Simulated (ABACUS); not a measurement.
Run report: Fe, band-structure run

The run: band-structure run of Fe (1 atom in the cell). Method and program: Kohn-Sham DFT of a periodic cell, PBEsol, PseudoDojo NC SR 0.4.1 PBEsol standard, spin-polarised (ABACUS 3.10.1).

The structure derives from an entry of the Crystallography Open Database. It belongs to a series of runs on one base structure; here: bands on the converged density.

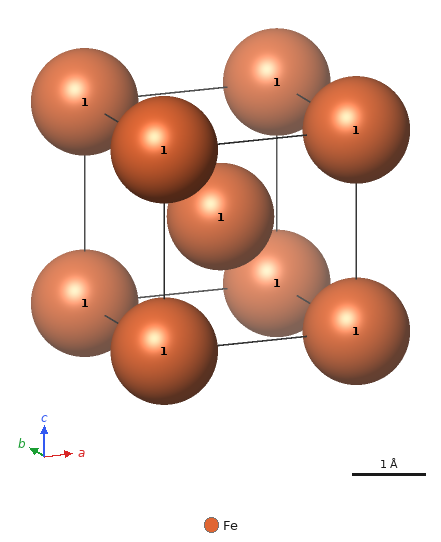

Figure 1. The structure as given in the input (spheres-only view of the cell 2 times as large as that of the calculation, set on its symmetry axes, seen slightly off an axis; atoms are numbered from 1 in the order of the input).

Key numbers:

| quantity | value |
| --- | --- |
| outcome | converged |
| space group (tolerance 0.01 Å) | Im-3m (229) |
| electrons treated | 16 |
| Fermi energy of the self-consistent step | 17.148 eV |
| net moment of the cell | 2.35 μB |
| integrated absolute moment | 2.47 μB |
| hardware | 4 threads of Intel Xeon (Sapphire Rapids), 16 GiB of memory available, shared host |
| wall time | 0.91 s (CPU time 3.3 s) |
| peak memory | 0.36 GiB |

Notes:

Points of doubt noted for this run: home made orbitals.

Input:
```
INPUT_PARAMETERS
suffix              Fe
calculation         nscf
basis_type          lcao
pseudo_dir          ./
orbital_dir         ./
symmetry            -1
dft_functional      pbesol
ecutwfc             100.0
pseudo_rcut         10
nspin               2
nbands              20
ks_solver           genelpa
smearing_method     fd
smearing_sigma      0.00367493
scf_thr             1e-07
scf_nmax            100
mixing_type         broyden
mixing_beta         0.4
init_chg            file
out_band            1
```

File STRU:
```
ATOMIC_SPECIES
Fe 55.8450 Fe.upf

NUMERICAL_ORBITAL
Fe_confined-atom_7au_3s2p2d1f.orb

LATTICE_CONSTANT
1.8897261246

LATTICE_VECTORS
-1.4430000000 1.4430000000 1.4430000000
1.4430000000 -1.4430000000 1.4430000000
1.4430000000 1.4430000000 -1.4430000000

ATOMIC_POSITIONS
Direct

Fe
0.0
1
0.0000000000 0.0000000000 0.0000000000 1 1 1 mag 3
```

File KPT:
```
K_POINTS
8
Line
0.00000000 0.00000000 0.00000000 10 // G
0.50000000 -0.50000000 0.50000000 10 // H
0.00000000 0.00000000 0.50000000 10 // N
0.00000000 0.00000000 0.00000000 10 // G
0.25000000 0.25000000 0.25000000 10 // P
0.50000000 -0.50000000 0.50000000 1 // H
0.25000000 0.25000000 0.25000000 10 // P
0.00000000 0.00000000 0.50000000 1 // N
```

Run as:
```bash
OMP_NUM_THREADS=1 mpirun -np 4 abacus > log
```

The program's output:
```
ABACUS v3.10.1

               Atomic-orbital Based Ab-initio Computation at UStc

 ------------------------------------------------------------------------------------

 READING GENERAL INFORMATION
                           global_out_dir = OUT.Fe/
                           global_in_card = INPUT
                               pseudo_dir = ./
                              orbital_dir = ./
                                    DSIZE = 4
                                    GSIZE = 1

 READING UNITCELL INFORMATION
                                    ntype = 1
                  lattice constant (Bohr) = 1.88973
              lattice constant (Angstrom) = 1

 READING ATOM TYPE 1
                               atom label = Fe
                      L=0, number of zeta = 3
                      L=1, number of zeta = 2
                      L=2, number of zeta = 2
                      L=3, number of zeta = 1
             number of atom for this type = 1
               magnetization of element 1 = 3

                        TOTAL ATOM NUMBER = 1
DIRECT COORDINATES
    atom                   x                   y                   z     mag                  vx                  vy                  vz
taud_Fe1            0.0000000000        0.0000000000        0.0000000000  3.0000        0.0000000000        0.0000000000        0.0000000000

                          Volume (Bohr^3) = 81.1065
                             Volume (A^3) = 12.0187

 Lattice vectors: (Cartesian coordinate: in unit of a_0)
               -1.443              +1.443              +1.443
               +1.443              -1.443              +1.443
               +1.443              +1.443              -1.443
 Reciprocal vectors: (Cartesian coordinate: in unit of 2 pi/a_0)
                   +0             +0.3465             +0.3465
              +0.3465                  +0             +0.3465
              +0.3465             +0.3465                  +0
 The esolver type has been set to : ksdft_lcao

                PAO radial cut off (Bohr) = 10

 Read in pseudopotential file is Fe.upf
                     pseudopotential type = NC
          exchange-correlation functional = PBESOL
                 nonlocal core correction = 1
                        valence electrons = 16
                                     lmax = 2
                           number of zeta = 4
                     number of projectors = 6
                           L of projector = 0
                           L of projector = 0
                           L of projector = 1
                           L of projector = 1
                           L of projector = 2
                           L of projector = 2
     initial pseudo atomic orbital number = 10
 The readin total magnetization is 3

 SETUP THE ELECTRONS NUMBER
            electron number of element Fe = 16
      total electron number of element Fe = 16
            AUTOSET number of electrons:  = 16
                           occupied bands = 8
                                   NLOCAL = 26
                                   NBANDS = 20
                                   NBANDS = 20
                                   NLOCAL = 26

%%%%%%%%%%%%%%%%%%%%%%%%%%%%%%%%%%%%%%%%%%%%%%%%%%%%%%%%%%%%%%%%%%%%%%%%%%%%%%%%%%%%%%%%%%%%%%%%%%%%%%%%%%
 Warning: the number of valence electrons in pseudopotential > 8 for Fe: [Ar] 3d6 4s2
 Pseudopotentials with additional electrons can yield (more) accurate outcomes, but may be less efficient.
 If you're confident that your chosen pseudopotential is appropriate, you can safely ignore this warning.
%%%%%%%%%%%%%%%%%%%%%%%%%%%%%%%%%%%%%%%%%%%%%%%%%%%%%%%%%%%%%%%%%%%%%%%%%%%%%%%%%%%%%%%%%%%%%%%%%%%%%%%%%%

 SETUP THE PLANE WAVE BASIS
 energy cutoff for charge/potential (unit:Ry) = 400
            fft grid for charge/potential = [ 32, 32, 32 ]
                        fft grid division = [ 4, 4, 4 ]
        big fft grid for charge/potential = [ 8, 8, 8 ]
                                     nbxx = 128
                                     nrxx = 8192

 SETUP PLANE WAVES FOR CHARGE/POTENTIAL
                    number of plane waves = 10889
                         number of sticks = 661

 PARALLEL PW FOR CHARGE/POTENTIAL
     PROC   COLUMNS(POT)             PW
        1            165           2722
        2            165           2723
        3            165           2722
        4            166           2722
 --------------- sum -------------------
        4            661          10889
                            number of |g| = 137
                                  max |g| = 36.0187
                                  min |g| = 0.240125

----------- Double Check Mixing Parameters Begin ------------
mixing_type: broyden
mixing_beta: 0.4
mixing_gg0: 1
mixing_gg0_min: 0.1
mixing_beta_mag: 1.6
mixing_gg0_mag: 0
mixing_ndim: 8
----------- Double Check Mixing Parameters End ------------

 SETUP K-POINTS
                                    nspin = 2
                                   nkstot = 62
K-POINTS DIRECT COORDINATES
 KPOINTS    DIRECT_X    DIRECT_Y    DIRECT_Z  WEIGHT
       1  0.00000000  0.00000000  0.00000000  1.0000
       2  0.05000000 -0.05000000  0.05000000  1.0000
       3  0.10000000 -0.10000000  0.10000000  1.0000
       4  0.15000000 -0.15000000  0.15000000  1.0000
       5  0.20000000 -0.20000000  0.20000000  1.0000
       6  0.25000000 -0.25000000  0.25000000  1.0000
       7  0.30000000 -0.30000000  0.30000000  1.0000
       8  0.35000000 -0.35000000  0.35000000  1.0000
       9  0.40000000 -0.40000000  0.40000000  1.0000
      10  0.45000000 -0.45000000  0.45000000  1.0000
      11  0.50000000 -0.50000000  0.50000000  1.0000
      12  0.45000000 -0.45000000  0.50000000  1.0000
      13  0.40000000 -0.40000000  0.50000000  1.0000
      14  0.35000000 -0.35000000  0.50000000  1.0000
      15  0.30000000 -0.30000000  0.50000000  1.0000
      16  0.25000000 -0.25000000  0.50000000  1.0000
      17  0.20000000 -0.20000000  0.50000000  1.0000
      18  0.15000000 -0.15000000  0.50000000  1.0000
      19  0.10000000 -0.10000000  0.50000000  1.0000
      20  0.05000000 -0.05000000  0.50000000  1.0000
      21  0.00000000  0.00000000  0.50000000  1.0000
      22  0.00000000  0.00000000  0.45000000  1.0000
      23  0.00000000  0.00000000  0.40000000  1.0000
      24  0.00000000  0.00000000  0.35000000  1.0000
      25  0.00000000  0.00000000  0.30000000  1.0000
      26  0.00000000  0.00000000  0.25000000  1.0000
      27  0.00000000  0.00000000  0.20000000  1.0000
      28  0.00000000  0.00000000  0.15000000  1.0000
      29  0.00000000  0.00000000  0.10000000  1.0000
      30  0.00000000  0.00000000  0.05000000  1.0000
[... 32 further k points ...]

           k-point number in this process = 62
       minimum distributed K point number = 62
                             nks(nspin=2) = 124
                          nkstot(nspin=2) = 124

[... K-POINTS CARTESIAN COORDINATES: 124 rows ...]

[... K-POINTS DIRECT COORDINATES: 124 rows ...]

 SETUP PLANE WAVES FOR WAVE FUNCTIONS
     energy cutoff for wavefunc (unit:Ry) = 100
              fft grid for wave functions = [ 32, 32, 32 ]
                    number of plane waves = 1865
                         number of sticks = 205

 PARALLEL PW FOR WAVE FUNCTIONS
     PROC   COLUMNS(POT)             PW
        1             51            466
        2             51            466
        3             52            467
        4             51            466
 --------------- sum -------------------
        4            205           1865

 SET NONLOCAL PSEUDOPOTENTIAL PROJECTORS
 max number of nonlocal projetors among all species is 6

 -------------------------------------------
 NONSELF-CONSISTENT
 -------------------------------------------

 SETUP SEARCHING RADIUS FOR PROGRAM TO SEARCH ADJACENT ATOMS
                  longest orb rcut (Bohr) = 7
   longest nonlocal projector rcut (Bohr) = 1.58
                     search radius (Bohr) = 17.2
              searching radius is (Bohr)) = 17.2
         searching radius unit is (Bohr)) = 1.89
                         PeriodicBoundary = 1
                        Radius(unit:lat0) = 9.08
                                   glayer = [ 6, 6, 6 ]
                             glayer_minus = [ 5, 5, 5 ]

Find the coordinate range of the input atom(unit:lat0).
                                  min_tau = [ -21.6, -21.6, -21.6 ]
                                  max_tau = [ 21.6, 21.6, 21.6 ]
                                BoxNumber = [ 11, 11, 11 ]

 SETUP EXTENDED REAL SPACE GRID FOR GRID INTEGRATION
                          real space grid = [ 32, 32, 32 ]
                 big cell numbers in grid = [ 8, 8, 8 ]
             meshcell numbers in big cell = [ 4, 4, 4 ]
                        extended fft grid = [ 15, 15, 15 ]
                dimension of extened grid = [ 39, 39, 39 ]
                            UnitCellTotal = 125
              Atom number in sub-FFT-grid = 1
    Local orbitals number in sub-FFT-grid = 26
                                ParaV.nnr = 25181
                                 init_chg = file
 try to read charge from file
 Read in the charge density: OUT.Fe//Fe-CHARGE-DENSITY.restart

 LCAO ALGORITHM --------------- ION=   1  ELEC=   1--------------------------------
[... levels at 124 k points of this process ...]

          total magnetism (Bohr mag/cell) = 2.34944
       absolute magnetism (Bohr mag/cell) = 2.46542
                        nelec for spin up = 9.17472
                      nelec for spin down = 6.82528

 Density error is 0.00000000000
----------------------------------------------------------
     Energy           Rydberg                 eV
----------------------------------------------------------
 E_KohnSham     -250.4579105546      -3407.6546927171
 E_KS(sigma->0) -250.4574692655      -3407.6486886703
 E_Harris       -250.4579105546      -3407.6546927171
 E_band         -16.9500282467       -230.6169654157
 E_one_elec     -107.3766717842      -1460.9345685413
 E_Hartree      62.9512156970        856.4952295064
 E_xc           -35.2052904943       -478.9925504674
 E_Ewald        -170.8262813948      -2324.2107951213
 E_entropy(-TS) -0.0008825783        -0.0120080934
 E_descf        0.0000000000         0.0000000000
 E_exx          0.0000000000         0.0000000000
 E_Fermi        1.2719857025         17.3062533284
----------------------------------------------------------

 charge density convergence is achieved
 final etot is -3407.6546927 eV
 EFERMI = 17.306253328 eV

 STATE ENERGY(eV) AND OCCUPATIONS    NSPIN == 2
SPIN UP :
 1/62 kpoint (Cartesian) = 0.0000 0.0000 0.0000 (351 pws)
       1       -70.5114      0.0161290
       2       -36.5577      0.0161290
       3       -36.5577      0.0161290
       4       -36.5577      0.0161290
       5        8.91986      0.0161290
       6        14.8757      0.0161290
       7        14.8757      0.0161290
       8        14.8757      0.0161290
       9        16.0671      0.0161290
      10        16.0671      0.0161290
      11        41.7038        0.00000
      12        41.7038        0.00000
      13        41.7038        0.00000
      14        48.4983        0.00000
      15        48.4983        0.00000
      16        48.4983        0.00000
      17        49.4444        0.00000
      18        49.4444        0.00000
      19        49.4444        0.00000
      20        57.8967        0.00000

 2/62 kpoint (Cartesian) = 0.0000 0.034650 0.0000 (348 pws)
       1       -70.5084      0.0161290
       2       -36.5689      0.0161290
       3       -36.5635      0.0161290
       4       -36.5635      0.0161290
       5        9.11874      0.0161290
       6        14.8745      0.0161290
       7        14.8745      0.0161290
       8        14.9282      0.0161290
       9        15.9805      0.0161290
      10        16.0987      0.0161290
      11        40.8035        0.00000
      12        41.3995        0.00000
      13        41.3995        0.00000
      14        46.4695        0.00000
      15        46.5604        0.00000
      16        46.5604        0.00000
      17        49.4873        0.00000
      18        52.3517        0.00000
      19        52.3517        0.00000
      20        58.6213        0.00000

 3/62 kpoint (Cartesian) = 0.0000 0.069300 0.0000 (346 pws)
       1       -70.4996      0.0161290
       2       -36.6000      0.0161290
       3       -36.5804      0.0161290
       4       -36.5804      0.0161290
       5        9.69863      0.0161290
       6        14.8827      0.0161290
       7        14.8827      0.0161290
       8        15.0815      0.0161290
       9        15.7284      0.0161290
      10        16.1906      0.0161290
      11        38.8111        0.00000
      12        40.1050        0.00000
      13        40.1050        0.00000
      14        43.0433        0.00000
      15        45.9315        0.00000
      16        45.9315        0.00000
      17        49.6288        0.00000
      18        56.1103        0.00000
      19        56.1103        0.00000
      20        60.7855        0.00000

 4/62 kpoint (Cartesian) = 0.0000 0.10395 0.0000 (342 pws)
       1       -70.4861      0.0161290
       2       -36.6440      0.0161290
       3       -36.6069      0.0161290
       4       -36.6069      0.0161290
       5        10.5999      0.0161290
       6        14.9308      0.0161290
       7        14.9308      0.0161290
       8        15.3224      0.0161290
       9        15.3344      0.0161290
      10        16.3453      0.0161290
      11        36.8044        0.00000
      12        37.9971        0.00000
      13        37.9971        0.00000
      14        40.0670        0.00000
      15        46.9223        0.00000
      16        46.9223        0.00000
      17        49.9028        0.00000
      18        60.0353        0.00000
      19        60.0353        0.00000
      20        63.2288        0.00000

 5/62 kpoint (Cartesian) = 0.0000 0.13860 0.0000 (344 pws)
       1       -70.4697      0.0161290
       2       -36.6920      0.0161290
       3       -36.6409      0.0161290
       4       -36.6409      0.0161290
       5        11.6784      0.0161290
       6        14.8377      0.0161290
       7        15.0560      0.0161290
       8        15.0560      0.0161290
       9        15.6298      0.0161290
      10        16.6221      0.0161290
      11        35.2248        0.00000
      12        35.6903        0.00000
      13        35.6903        0.00000
      14        37.7946        0.00000
      15        48.9681        0.00000
      16        48.9681        0.00000
      17        50.3521        0.00000
      18        59.7837        0.00000
      19        63.8703        0.00000
      20        64.1175        0.00000

 6/62 kpoint (Cartesian) = 0.0000 0.17325 0.0000 (341 pws)
       1       -70.4523      0.0161290
       2       -36.7356      0.0161290
       3       -36.6793      0.0161290
       4       -36.6793      0.0161290
       5        12.6303      0.0161290
       6        14.2898      0.0161290
       7        15.2881      0.0161290
       8        15.2881      0.0161290
       9        15.9754      0.0161290
      10        17.2430      0.0125796
      11        33.4310        0.00000
      12        33.4310        0.00000
      13        34.0844        0.00000
      14        36.2257        0.00000
      15        51.0137        0.00000
      16        51.8908        0.00000
      17        51.8908        0.00000
      18        53.8706        0.00000
      19        62.4901        0.00000
      20        68.4404        0.00000

[... levels at 118 further k points ...]

 --------------------------------------------
 !FINAL_ETOT_IS -3407.654692717058 eV
 --------------------------------------------

 Output bands in file: OUT.Fe/BANDS_1.dat

 Output bands in file: OUT.Fe/BANDS_2.dat
```

Standard output:
```
ABACUS v3.10.1

               Atomic-orbital Based Ab-initio Computation at UStc

%%%%%%%%%%%%%%%%%%%%%%%%%%%%%%%%%%%%%%%%%%%%%%%%%%%%%%%%%%%%%%%%%%%%%%%%%%%%%%%%%%%%%%%%%%%%%%%%%%%%%%%%%
 Warning: the number of valence electrons in pseudopotential > 8 for Fe: [Ar] 3d6 4s2
 Pseudopotentials with additional electrons can yield (more) accurate outcomes, but may be less efficient.
 If you're confident that your chosen pseudopotential is appropriate, you can safely ignore this warning.
%%%%%%%%%%%%%%%%%%%%%%%%%%%%%%%%%%%%%%%%%%%%%%%%%%%%%%%%%%%%%%%%%%%%%%%%%%%%%%%%%%%%%%%%%%%%%%%%%%%%%%%%%

 UNIFORM GRID DIM        : 32 * 32 * 32
 UNIFORM GRID DIM(BIG)   : 8 * 8 * 8
 ---------------------------------------------------------
 ---------------------------------------------------------
 SPIN    KPOINTS         PROCESSORS  THREADS     NBASE
 2       124             4           4           26
 ---------------------------------------------------------
 Use Systematically Improvable Atomic bases
 ---------------------------------------------------------
 ELEMENT ORBITALS        NBASE       NATOM       XC
 Fe      3s2p2d1f-7au    26          1
 ---------------------------------------------------------
 Initial plane wave basis and FFT box
 ---------------------------------------------------------
 -------------------------------------------
 NONSELF-CONSISTENT :
 -------------------------------------------
 START CHARGE      : file
 ITER      TMAG       AMAG        ETOT/eV          EDIFF/eV         DRHO     TIME/s
 GE1      2.35e+00   2.47e+00  -3.40765469e+03   0.00000000e+00   0.0000e+00   0.57
```
